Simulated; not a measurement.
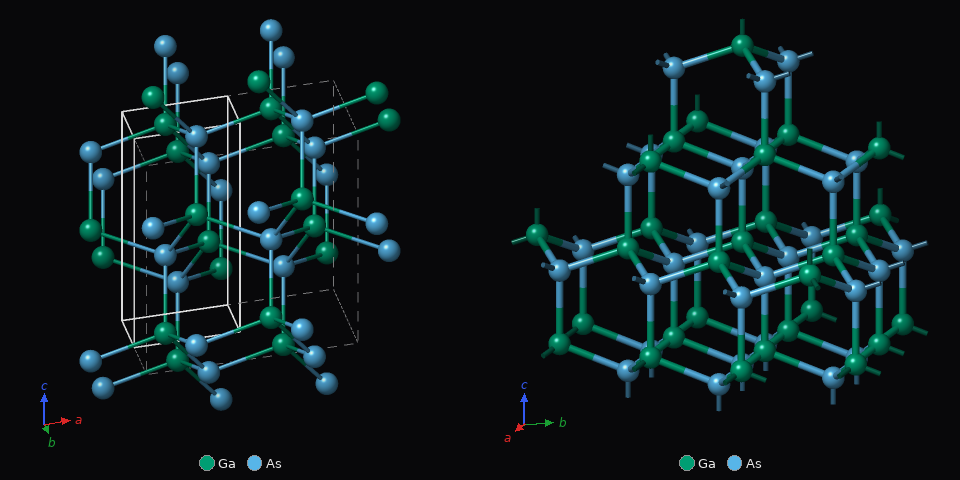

Left: the structure. Right: its underlying net. Nodes are coloured by element. Short stubs are edges that leave the cut-out.

GaAs (space group P6_3mc, No. 186). Coordinates: the geometry relaxed with DFT, PBEsol, plane waves, PAW.

Bonds are taken as As–Ga below 2.8 Å. Atoms with one bond or none are removed and atoms with two bonds are replaced by edges, until no such atom is left.

The result is a uninodal 4-connected, three-periodic net: Ga and As are 4-connected nodes. It is the lon net, known from lonsdaleite, wurtzite and tridymite. It is a single net, without interpenetration.

```tsv
node	links	point symbol	coordination sequence
Ga and As	4	6⁶	4 12 25 44 67
```

A run of the PBEsol relaxation behind this (4 atoms in its input) took 5.9 s of wall time on 2 threads of Intel Xeon 6975P-C (Granite Rapids), with a peak memory of 0.41 GiB. The host was shared, so the time is rough. The program was a development build.
